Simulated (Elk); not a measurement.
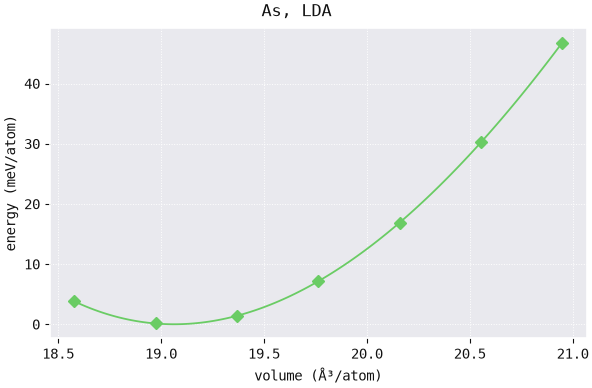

The picture above shows the energy against volume for As, space group Pm-3m (No. 221).

Cell as given: a = 2.704 Å, b = 2.704 Å, c = 2.704 Å, α = 90.00°, β = 90.00°, γ = 90.00°; 1 atom.

Calculation (Elk 11.2.3 (patched build)): all-electron LAPW DFT, no spin polarisation; energies at scaled volumes of the given cell, shape and fractions fixed, counted from the fit's minimum, third-order Birch-Murnaghan fit. Level: LDA.

k mesh 10×10×10; occupations Fermi–Dirac; smearing width 0.05 eV; potentials APW+lo converged; program settings rgkmax 10.

Tabulate the plotted points.

```
volume (Å³/atom)  energy (meV/atom)
           18.58               3.81
           18.97               0.12
           19.37               1.40
           19.76               7.15
           20.16              16.88
           20.55              30.21
           20.95              46.80
```

Timing: the LDA equation of state behind this took 80 s of wall time on 2 threads of Arm Neoverse V2. The command was `OMP_NUM_THREADS=2 elk`. The host was shared, so the time is rough.
